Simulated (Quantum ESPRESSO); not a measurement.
Electronic-structure run, with input and output: FeSb2 (part 3 of 3)

Continued. System: FeSb2 (Pnnm, 6 atoms in the cell). Method: Kohn-Sham DFT of a periodic cell, PBEsol, GBRV 1.5 PBEsol, spin-polarised (Quantum ESPRESSO 7.5); cutoff 761.92 eV, 4×3×7 k-mesh, fermi-dirac of 0.05 eV, collinear spins. The structure derives from an entry of the Crystallography Open Database.

Geometry of the input (Å; fractional positions):
```
5.8230  0.0000  0.0000
0.0000  6.5230  0.0000
0.0000  0.0000  3.1940
Sb 0.3118  0.1437  0.5000
Sb 0.6882  0.8563  0.5000
Sb 0.8118  0.3563  0.0000
Sb 0.1882  0.6437  0.0000
Fe 0.5000  0.5000  0.5000
Fe 0.0000  0.0000  0.0000
```

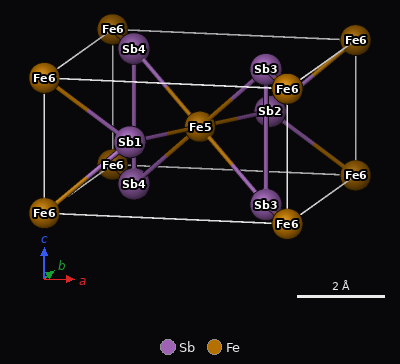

Figure 1. The structure as given in the input (ball-and-stick view of the cell of the calculation, seen slightly off an axis; atoms are numbered from 1 in the order of the input). An atom can appear more than once, as a periodic image.

### What the program printed, continued
```
   -72.0007 -72.0006 -38.3268 -38.3266 -38.2535 -38.2533 -38.1807 -38.1806
   -15.3067 -15.2978 -15.2161 -15.2130 -15.2015 -15.1819 -15.1502 -15.1409
   -15.1370 -15.1317 -15.1285 -15.1177 -15.1079 -15.1075 -15.0991 -15.0898
   -15.0848 -15.0627 -15.0541 -15.0350   0.8759   3.5428   3.9174   4.3622
     7.6741   8.7373   9.8439  10.5548  10.7482  11.5480  12.7131  12.7829
    12.8025  12.8929  13.2559  13.5642  13.5968  13.6087  14.8152  15.5453
    17.3074  17.7921  17.8817  18.2849  19.2644  19.4434  19.7746  20.6263
    21.4955  22.7545  22.7979  23.3663  23.6326  23.6738  24.1041

          k = 0.0000 0.0000 0.1893 (  5767 PWs)   bands (ev):

   -72.0005 -72.0004 -38.3265 -38.3263 -38.2532 -38.2530 -38.1841 -38.1840
   -15.2893 -15.2816 -15.2091 -15.1924 -15.1915 -15.1894 -15.1558 -15.1485
   -15.1290 -15.1286 -15.1211 -15.1186 -15.1156 -15.1144 -15.1060 -15.0993
   -15.0824 -15.0624 -15.0516 -15.0351   1.1752   3.7926   4.1792   4.6065
     8.0014   8.9912   9.9817  10.7107  10.9800  11.6578  12.0991  12.6395
    12.6893  12.8551  13.1918  13.3543  13.4605  13.5148  14.2848  14.8951
    16.2268  16.7717  17.5099  18.0250  18.0261  18.1798  19.6294  20.2220
    22.0659  22.8448  22.8555  23.0511  23.2238  23.6665  23.7230

          k = 0.0000 0.0000 0.3787 (  5790 PWs)   bands (ev):

   -72.0000 -72.0000 -38.3257 -38.3256 -38.2525 -38.2524 -38.1918 -38.1917
   -15.2558 -15.2517 -15.2235 -15.2123 -15.1686 -15.1637 -15.1418 -15.1376
   -15.1309 -15.1303 -15.1270 -15.1219 -15.1207 -15.1138 -15.1042 -15.0995
   -15.0764 -15.0629 -15.0466 -15.0359   2.0567   4.4331   4.9314   5.2961
     8.9364   9.4141  10.1235  10.1897  11.0306  11.2244  11.6732  11.8764
    12.0813  12.2811  13.0437  13.0660  13.0677  13.4865  14.1026  14.6183
    14.8724  15.3563  15.4133  17.0793  17.6883  18.1884  18.3204  20.3450
    20.5017  20.5299  21.6243  21.9402  22.9623  24.2145  24.9876

          k = 0.0000 0.0000 0.5680 (  5816 PWs)   bands (ev):

   -71.9997 -71.9997 -38.3251 -38.3251 -38.2520 -38.2520 -38.1979 -38.1979
   -15.2431 -15.2409 -15.2241 -15.2237 -15.1778 -15.1762 -15.1435 -15.1418
   -15.1413 -15.1380 -15.1235 -15.1198 -15.0913 -15.0909 -15.0794 -15.0792
   -15.0681 -15.0649 -15.0415 -15.0378   3.4177   4.6548   5.9331   6.1185
     8.3214   9.4686   9.7912   9.9570  10.3216  10.8779  11.4851  11.5034
    11.7287  11.8135  12.7976  12.8639  13.2689  13.4929  14.3027  14.4422
    14.9221  15.2745  15.4411  15.5715  16.4758  17.0036  17.3306  18.2276
    21.0164  21.5136  22.4195  22.6911  22.8311  23.3458  23.7954

          k = 0.0000 0.2163 0.0000 (  5786 PWs)   bands (ev):

   -72.0006 -72.0006 -38.3267 -38.3266 -38.2534 -38.2533 -38.1807 -38.1806
   -15.3046 -15.3002 -15.2158 -15.2143 -15.1977 -15.1883 -15.1454 -15.1409
   -15.1349 -15.1348 -15.1222 -15.1199 -15.1083 -15.1028 -15.1016 -15.0936
   -15.0795 -15.0689 -15.0501 -15.0398   1.2478   2.2984   4.5175   4.6092
     7.8613   8.8213   9.3617  10.8967  10.9553  12.2056  12.7191  12.7768
    12.8045  12.8200  13.3980  13.5064  13.5108  13.5446  15.1005  15.5267
    16.1213  16.5658  17.0409  17.3815  19.6733  19.7757  20.8643  21.2646
    21.4975  21.6229  22.8738  23.4009  23.7531  23.9358  24.3260

          k = 0.0000 0.2163 0.1893 (  5774 PWs)   bands (ev):

   -72.0005 -72.0004 -38.3264 -38.3263 -38.2532 -38.2530 -38.1841 -38.1840
   -15.2876 -15.2837 -15.2058 -15.1974 -15.1920 -15.1903 -15.1524 -15.1492
   -15.1305 -15.1272 -15.1206 -15.1179 -15.1143 -15.1090 -15.1083 -15.1010
   -15.0779 -15.0679 -15.0485 -15.0397   1.5444   2.5833   4.7553   4.8366
     8.1574   9.0876   9.6466  10.9341  11.1016  12.0566  12.2760  12.6687
    12.7408  12.7465  13.1232  13.1501  13.5982  13.6541  14.6372  15.3310
    15.3991  15.7359  17.0194  17.3110  17.6235  17.6264  20.5178  21.4390
    21.8049  22.1074  22.5901  23.2712  23.4419  24.0340  24.2488

          k = 0.0000 0.2163 0.3787 (  5788 PWs)   bands (ev):

   -72.0000 -72.0000 -38.3257 -38.3256 -38.2525 -38.2524 -38.1917 -38.1917
   -15.2545 -15.2523 -15.2226 -15.2169 -15.1663 -15.1643 -15.1427 -15.1394
   -15.1327 -15.1324 -15.1287 -15.1231 -15.1151 -15.1117 -15.0994 -15.0971
   -15.0737 -15.0667 -15.0455 -15.0399   2.4148   3.4023   5.4072   5.4222
     8.9566   9.7224   9.9526  10.4943  10.6648  11.0820  11.4796  11.9382
    12.2356  12.7437  12.9136  12.9179  13.3951  13.6144  14.2136  14.4759
    15.3711  15.4439  15.5907  16.1123  17.3139  17.5081  18.5654  19.8873
    19.9630  21.2317  21.4687  22.2537  23.2291  23.6377  24.4030

          k = 0.0000 0.2163 0.5680 (  5796 PWs)   bands (ev):

   -71.9997 -71.9997 -38.3251 -38.3251 -38.2520 -38.2520 -38.1979 -38.1979
   -15.2391 -15.2375 -15.2297 -15.2293 -15.1766 -15.1760 -15.1480 -15.1471
   -15.1399 -15.1384 -15.1165 -15.1147 -15.0921 -15.0920 -15.0759 -15.0758
   -15.0681 -15.0664 -15.0426 -15.0407   3.7256   4.4072   5.7645   6.0024
     8.3679   8.6336  10.0540  10.5378  10.6691  10.9257  11.4471  11.5024
    11.6599  12.6459  12.6847  12.7158  12.9888  13.3728  14.3143  14.4089
    14.6737  14.7976  15.7444  15.8360  16.9808  17.5976  18.4080  19.0549
    19.6178  19.9666  20.2748  20.8770  22.0710  22.8885  24.4056

          k = 0.1818 0.0000 0.0000 (  5808 PWs)   bands (ev):

   -72.0006 -72.0006 -38.3268 -38.3266 -38.2535 -38.2533 -38.1807 -38.1806
   -15.3050 -15.2987 -15.2164 -15.2143 -15.1996 -15.1858 -15.1471 -15.1403
   -15.1372 -15.1329 -15.1281 -15.1182 -15.1082 -15.1072 -15.0988 -15.0916
   -15.0797 -15.0710 -15.0459 -15.0376   1.1429   3.0059   4.0194   4.1700
     8.0619   8.5859   8.9835  11.3721  11.5439  12.2250  12.7372  12.7612
    12.7759  12.8987  13.1799  13.4879  13.5249  13.5683  15.1209  16.0253
    16.5146  17.2465  17.7654  18.4370  18.8516  19.3351  19.4573  19.9214
    20.7611  21.7144  21.8918  22.1603  22.9199  24.3833  24.3930

          k = 0.1818 0.0000 0.1893 (  5788 PWs)   bands (ev):

   -72.0005 -72.0004 -38.3264 -38.3263 -38.2532 -38.2530 -38.1841 -38.1840
   -15.2880 -15.2824 -15.2072 -15.1953 -15.1921 -15.1905 -15.1539 -15.1478
   -15.1319 -15.1271 -15.1239 -15.1170 -15.1147 -15.1123 -15.1066 -15.1002
   -15.0781 -15.0693 -15.0456 -15.0375   1.4383   3.2597   4.2787   4.4418
     8.3503   8.8407   9.2210  11.4350  11.5762  12.1980  12.2298  12.5134
    12.6981  12.9295  13.2106  13.3009  13.4151  13.5289  14.5778  15.3282
    16.3272  16.5469  16.9111  17.0579  17.6268  17.9521  19.7683  20.2292
    21.6621  21.7859  21.8985  22.2312  22.6384  23.4323  24.0751

          k = 0.1818 0.0000 0.3787 (  5798 PWs)   bands (ev):

   -72.0000 -72.0000 -38.3257 -38.3256 -38.2525 -38.2524 -38.1917 -38.1917
   -15.2552 -15.2517 -15.2224 -15.2144 -15.1682 -15.1637 -15.1409 -15.1390
   -15.1317 -15.1308 -15.1274 -15.1236 -15.1164 -15.1155 -15.1022 -15.0992
   -15.0737 -15.0667 -15.0446 -15.0379   2.3045   3.9568   5.0164   5.1876
     9.1612   9.4272   9.7915   9.9610  11.4815  11.5719  11.7059  11.7757
    11.9723  12.4571  12.9968  13.0254  13.1254  13.4910  14.2870  14.7726
    15.2680  15.4903  15.6018  16.9341  17.0562  17.7173  19.1152  20.2274
    20.3191  20.5920  21.0152  22.3589  22.5832  22.7534  23.4875

          k = 0.1818 0.0000 0.5680 (  5801 PWs)   bands (ev):

   -71.9997 -71.9997 -38.3251 -38.3251 -38.2520 -38.2520 -38.1979 -38.1979
   -15.2399 -15.2387 -15.2270 -15.2267 -15.1784 -15.1767 -15.1451 -15.1440
   -15.1373 -15.1369 -15.1212 -15.1193 -15.0920 -15.0916 -15.0795 -15.0791
   -15.0666 -15.0651 -15.0422 -15.0395   3.6116   4.5492   5.9221   5.9365
     8.5560   9.1091   9.5535   9.9246  10.4075  10.9922  11.1325  11.4605
    11.7262  11.9775  12.7715  12.9166  13.3045  13.4857  14.4057  14.4807
    14.9669  15.2202  15.6683  16.0187  16.6477  17.6433  18.4554  19.5531
    20.0297  21.1347  21.4016  21.7373  22.6626  22.7990  22.9672

          k = 0.1818 0.2163 0.0000 (  5787 PWs)   bands (ev):

   -72.0006 -72.0006 -38.3267 -38.3267 -38.2534 -38.2533 -38.1806 -38.1806
   -15.3034 -15.3002 -15.2165 -15.2154 -15.1964 -15.1894 -15.1452 -15.1413
   -15.1361 -15.1310 -15.1272 -15.1206 -15.1068 -15.1029 -15.1016 -15.0952
   -15.0758 -15.0702 -15.0474 -15.0412   1.5043   2.4700   3.6784   4.2640
     8.4387   9.0517  10.0949  10.7669  11.3950  11.9643  12.6995  12.7428
    12.7742  12.7819  13.1502  13.3110  13.5067  13.5732  15.1847  15.5676
    16.3457  16.5031  17.6026  17.6624  18.8883  19.3133  19.3722  20.4306
    20.9525  21.3604  22.7305  23.0050  23.5905  23.9144  25.1622

          k = 0.1818 0.2163 0.1893 (  5789 PWs)   bands (ev):

   -72.0005 -72.0004 -38.3264 -38.3263 -38.2531 -38.2531 -38.1841 -38.1840
   -15.2866 -15.2838 -15.2042 -15.1981 -15.1927 -15.1915 -15.1527 -15.1493
   -15.1312 -15.1274 -15.1224 -15.1167 -15.1128 -15.1097 -15.1085 -15.1029
   -15.0742 -15.0687 -15.0468 -15.0411   1.7961   2.7442   3.9518   4.5168
     8.6992   9.2968  10.2636  10.9175  11.4123  11.9344  12.3382  12.5647
    12.6839  12.7842  13.0531  13.0843  13.5195  13.5585  14.9176  15.2454
    15.5816  15.9262  16.5730  16.8935  17.2433  17.8934  19.5766  20.6882
    21.6070  22.2197  22.6366  23.2650  23.5969  23.9751  24.3644

          k = 0.1818 0.2163 0.3787 (  5792 PWs)   bands (ev):

   -72.0000 -72.0000 -38.3257 -38.3256 -38.2525 -38.2525 -38.1917 -38.1917
   -15.2543 -15.2524 -15.2207 -15.2166 -15.1678 -15.1652 -15.1445 -15.1413
   -15.1318 -15.1290 -15.1271 -15.1232 -15.1193 -15.1127 -15.0986 -15.0965
   -15.0710 -15.0665 -15.0454 -15.0413   2.6480   3.5227   4.7320   5.2080
     9.2415   9.7847  10.1126  10.5164  11.1695  11.3635  11.6428  11.8068
    11.9351  12.7467  12.7966  12.9353  13.3813  13.5594  14.2945  14.6365
    14.9558  15.2571  15.4528  16.5931  17.1687  17.9457  19.0372  19.5543
    20.2937  20.6318  20.9238  21.9232  22.4767  23.2858  23.9781

          k = 0.1818 0.2163 0.5680 (  5797 PWs)   bands (ev):

   -71.9997 -71.9997 -38.3251 -38.3251 -38.2520 -38.2520 -38.1979 -38.1979
   -15.2400 -15.2343 -15.2325 -15.2261 -15.1789 -15.1775 -15.1477 -15.1451
   -15.1403 -15.1382 -15.1195 -15.1146 -15.0923 -15.0916 -15.0761 -15.0750
   -15.0664 -15.0649 -15.0435 -15.0420   3.8946   4.4365   5.7099   5.8578
     8.2010   8.6453   9.5128   9.8483  10.8071  11.2756  11.5448  11.6093
    11.9621  12.5583  12.8179  13.0039  13.0920  13.4681  14.3355  14.4508
    14.8935  15.2917  15.7637  16.2546  17.0898  17.3619  18.4340  19.0063
    19.4587  19.9778  20.6089  21.0715  21.3555  22.4273  22.6585

          k =-0.3635 0.0000 0.0000 (  5810 PWs)   bands (ev):

   -72.0006 -72.0006 -38.3267 -38.3267 -38.2534 -38.2534 -38.1806 -38.1806
   -15.3014 -15.3014 -15.2162 -15.2162 -15.1937 -15.1937 -15.1420 -15.1420
   -15.1369 -15.1369 -15.1216 -15.1216 -15.1075 -15.1075 -15.0961 -15.0961
   -15.0754 -15.0754 -15.0409 -15.0409   1.9144   1.9144   4.1694   4.1694
     7.7711   7.7711  11.2584  11.2584  11.8845  11.8845  12.7439  12.7439
    12.8707  12.8707  13.2344  13.2344  13.5206  13.5206  16.2151  16.2151
    16.9361  16.9361  17.2142  17.2142  18.9931  18.9931  19.3231  19.3231
    20.3270  20.3270  21.2238  21.2238  23.5288  23.5288  24.5263

          k =-0.3635 0.0000 0.1893 (  5804 PWs)   bands (ev):

   -72.0004 -72.0004 -38.3264 -38.3264 -38.2531 -38.2531 -38.1841 -38.1841
   -15.2849 -15.2849 -15.2019 -15.2019 -15.1919 -15.1919 -15.1496 -15.1496
   -15.1318 -15.1318 -15.1184 -15.1184 -15.1135 -15.1135 -15.1035 -15.1035
   -15.0741 -15.0741 -15.0411 -15.0411   2.1961   2.1961   4.4292   4.4292
     8.0677   8.0677  11.2364  11.2364  11.9055  11.9055  12.5507  12.5507
    12.7567  12.7567  13.1544  13.1544  13.4909  13.4909  15.4236  15.4236
    16.4939  16.4939  16.7683  16.7683  17.2000  17.2000  19.6060  19.6060
    20.6163  20.6163  21.4873  21.4873  23.8689  23.8690  24.5709

          k =-0.3635 0.0000 0.3787 (  5796 PWs)   bands (ev):

   -72.0000 -72.0000 -38.3257 -38.3257 -38.2525 -38.2525 -38.1917 -38.1917
   -15.2533 -15.2533 -15.2188 -15.2188 -15.1656 -15.1656 -15.1395 -15.1395
   -15.1323 -15.1323 -15.1268 -15.1268 -15.1142 -15.1142 -15.1000 -15.1000
   -15.0705 -15.0705 -15.0416 -15.0416   3.0080   3.0080   5.1493   5.1493
     8.8843   8.8843  10.5627  10.5627  11.0741  11.0741  11.8273  11.8273
    12.4797  12.4797  13.0292  13.0292  13.3854  13.3854  14.8772  14.8772
    15.1741  15.1741  16.3564  16.3564  17.1298  17.1298  19.7977  19.7977
    20.4896  20.4896  21.2691  21.2691  21.9736  21.9736  24.4875

          k =-0.3635 0.0000 0.5680 (  5790 PWs)   bands (ev):

   -71.9997 -71.9997 -38.3251 -38.3251 -38.2520 -38.2520 -38.1979 -38.1979
   -15.2341 -15.2341 -15.2324 -15.2324 -15.1780 -15.1780 -15.1433 -15.1433
   -15.1381 -15.1381 -15.1186 -15.1186 -15.0921 -15.0921 -15.0796 -15.0796
   -15.0651 -15.0651 -15.0420 -15.0420   4.1052   4.1052   5.8608   5.8608
     8.8471   8.8471   9.7044   9.7044  10.3345  10.3345  11.3167  11.3167
    11.9201  11.9201  12.9607  12.9607  13.3834  13.3834  14.5531  14.5531
    15.0563  15.0563  16.5546  16.5546  17.5444  17.5444  19.3139  19.3139
    20.3903  20.3903  21.4901  21.4901  22.5872  22.5873  22.8086

          k =-0.3635 0.2163 0.0000 (  5790 PWs)   bands (ev):

   -72.0006 -72.0006 -38.3267 -38.3267 -38.2534 -38.2534 -38.1806 -38.1806
   -15.3012 -15.3012 -15.2169 -15.2169 -15.1929 -15.1929 -15.1432 -15.1432
   -15.1339 -15.1339 -15.1250 -15.1250 -15.1045 -15.1045 -15.0988 -15.0988
   -15.0716 -15.0716 -15.0439 -15.0439   2.2006   2.2006   3.4643   3.4643
     8.9798   8.9798  10.9594  10.9594  12.1916  12.1916  12.4784  12.4784
    12.7096  12.7096  12.8427  12.8427  13.5668  13.5668  15.0442  15.0442
    16.9440  16.9440  17.5201  17.5201  18.4336  18.4336  19.6907  19.6907
    21.0861  21.0861  22.4179  22.4179  23.4892  23.4892  24.8158

          k =-0.3635 0.2163 0.1893 (  5798 PWs)   bands (ev):

   -72.0004 -72.0004 -38.3264 -38.3264 -38.2531 -38.2531 -38.1840 -38.1840
   -15.2848 -15.2848 -15.2007 -15.2007 -15.1931 -15.1931 -15.1516 -15.1516
   -15.1294 -15.1294 -15.1199 -15.1199 -15.1108 -15.1108 -15.1065 -15.1065
   -15.0701 -15.0701 -15.0439 -15.0439   2.4741   2.4741   3.7504   3.7504
     9.2164   9.2164  10.9766  10.9766  12.0650  12.0650  12.4750  12.4750
    12.6736  12.6736  12.8440  12.8440  13.5006  13.5006  15.0109  15.0109
    15.8100  15.8100  16.4564  16.4564  17.1266  17.1266  19.8572  19.8572
    22.1404  22.1404  23.0860  23.0860  23.8827  23.8827  24.5429

          k =-0.3635 0.2163 0.3787 (  5806 PWs)   bands (ev):

   -72.0000 -72.0000 -38.3257 -38.3257 -38.2525 -38.2525 -38.1917 -38.1917
   -15.2534 -15.2534 -15.2174 -15.2174 -15.1680 -15.1680 -15.1444 -15.1444
   -15.1282 -15.1282 -15.1239 -15.1239 -15.1191 -15.1191 -15.0967 -15.0967
   -15.0674 -15.0674 -15.0440 -15.0440   3.2561   3.2561   4.5751   4.5751
     9.5842   9.5842  10.5390  10.5390  11.2521  11.2521  11.9682  11.9682
    12.2850  12.2850  12.8749  12.8749  13.4657  13.4657  14.4013  14.4013
    15.3205  15.3205  15.8166  15.8166  17.2751  17.2751  19.2309  19.2309
    20.7847  20.7847  21.7417  21.7417  22.5966  22.5966  23.8416

          k =-0.3635 0.2163 0.5680 (  5800 PWs)   bands (ev):

   -71.9997 -71.9997 -38.3251 -38.3251 -38.2520 -38.2520 -38.1979 -38.1979
   -15.2378 -15.2378 -15.2271 -15.2271 -15.1802 -15.1802 -15.1469 -15.1469
   -15.1375 -15.1375 -15.1186 -15.1186 -15.0918 -15.0918 -15.0751 -15.0751
   -15.0642 -15.0642 -15.0440 -15.0440   4.2714   4.2714   5.6623   5.6623
     8.5055   8.5055   9.0730   9.0730  11.3314  11.3314  11.5639  11.5639
    12.2285  12.2285  13.0017  13.0017  13.5375  13.5375  14.4304  14.4304
    15.4145  15.4145  16.4023  16.4023  17.2182  17.2182  19.0043  19.0043
    19.3790  19.3790  20.2094  20.2094  21.1918  21.1918  23.3663

     the Fermi energy is    13.5232 ev

!    total energy              =   -1238.82492824 Ry
     estimated scf accuracy    <          1.0E-09 Ry
     smearing contrib. (-TS)   =      -0.00416823 Ry
     internal energy E=F+TS    =   -1238.82076001 Ry

     The total energy is F=E-TS. E is the sum of the following terms:
     one-electron contribution =    -593.10780336 Ry
     hartree contribution      =     352.47772744 Ry
     xc contribution           =    -232.46790267 Ry
     ewald contribution        =    -765.72278143 Ry

     total magnetization       =     1.54 Bohr mag/cell
     absolute magnetization    =     2.37 Bohr mag/cell

     convergence has been achieved in  18 iterations

     Forces acting on atoms (cartesian axes, Ry/au):

     atom    1 type  1   force =    -0.01608158    0.00139099    0.00000000
     atom    2 type  1   force =     0.01608158   -0.00139099    0.00000000
     atom    3 type  1   force =    -0.01608158   -0.00139099    0.00000000
     atom    4 type  1   force =     0.01608158    0.00139099    0.00000000
     atom    5 type  2   force =     0.00000000    0.00000000    0.00000000
     atom    6 type  2   force =     0.00000000    0.00000000    0.00000000

     Total force =     0.032283     Total SCF correction =     0.000031

     Computing stress (Cartesian axis) and pressure

          total   stress  (Ry/bohr**3)                   (kbar)     P=      -32.07
  -0.00026683   0.00000000   0.00000000          -39.25        0.00        0.00
   0.00000000  -0.00021585   0.00000000            0.00      -31.75        0.00
   0.00000000   0.00000000  -0.00017136            0.00        0.00      -25.21

=------------------------------------------------------------------------------=
   JOB DONE.
=------------------------------------------------------------------------------=
```

### Key numbers

| quantity | value |
| --- | --- |
| outcome | converged |
| space group (tolerance 0.01 Å) | Pnnm (58) |
| electrons treated | 92 |
| free energy | −16855.0718 eV |
| Fermi energy | 13.523 eV |
| gap on the k-point mesh | none (metallic) |
| net moment of the cell | 1.54 μB |
| integrated absolute moment | 2.37 μB |
| pressure | −3.21 GPa |
| largest force (length of the vector) | 0.415 eV/Å |
| hardware | 2 threads of Intel Xeon @ 2.90GHz (Ice Lake), 176 GiB of memory available, shared host |
| wall time | 9 min (CPU time 17 min) |
| peak memory | 0.96 GiB |

### Notes

Points of doubt noted for this run: coarse mesh.
